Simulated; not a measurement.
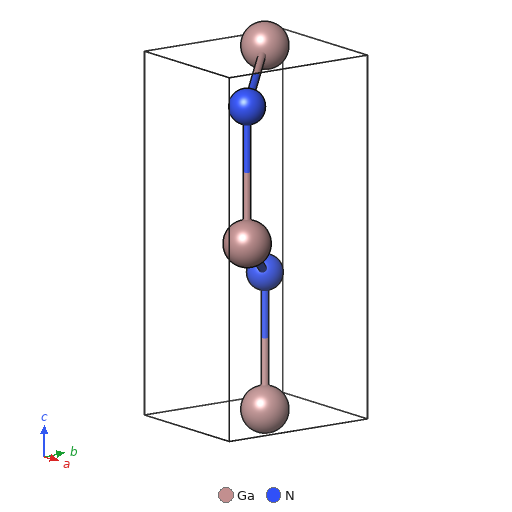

System: GaN, space group P6_3mc (No. 186). The picture shows the cell.

Structure:
```
CELL_PARAMETERS angstrom
3.21843 0.00000 0.00000
-1.60921 2.78724 0.00000
0.00000 0.00000 5.24303
ATOMIC_POSITIONS crystal
Ga 0.33333 0.66667 0.99913
Ga 0.66667 0.33333 0.49913
N 0.33333 0.66667 0.37587
N 0.66667 0.33333 0.87587
```

How it was computed, with an electronic-structure code: one atom of a crystal moved along a line, all else fixed, by plane-wave density functional theory with PAW datasets, free energies less that of the undisturbed cell; scalar-relativistic. Level: PBE, no spin polarisation.

- wave cutoff: 420 eV
- k mesh: 12×12×6
- occupations: Gaussian
- smearing width: 0.05 eV
- k shift: (0, 0, 0) (mesh steps)
- start: relaxed
- moved atom: 3
- direction: (−0.818, −0.4723, 0.3285) (Cartesian unit vector)

Predict the energy change against displacement. The displacement takes the values −0.200, −0.150, −0.100, −0.050, 0.000, 0.050, 0.100, 0.150, 0.175, 0.200 Å.

The energy rises on both sides of the starting structure, which is therefore the lowest of these points. The energy change is 0.1886 eV/cell at displacement −0.200 Å and 0.3519 eV/cell at 0.200 Å; the lowest computed point is at displacement 0.000 Å (0.0000 eV/cell), in a single well. The harmonic force constant k (E = k x²/2 near the start) is 12.8 eV/Å².

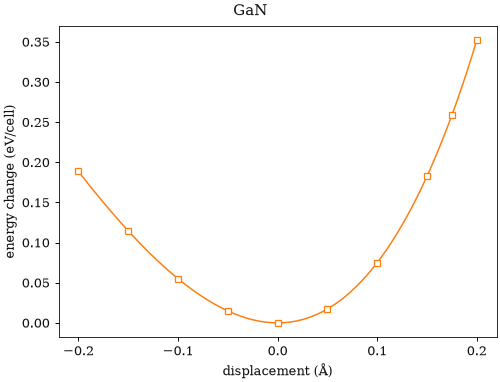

Cost: 10 of the runs behind this (PBE single point; inputs of 4 atoms) took 2.7 to 10 s of wall time each (median 9.9 s), on 1 to 2 threads of Arm Neoverse V2 or Intel Xeon 6975P-C (Granite Rapids). Launch command of the longest: `dft run input.yaml --threads 1 --pin off --max-ram 2560MiB --backend cpu --events-out ev --progress --plain --runs-dir out`. The hosts were shared, and the program was a development build.
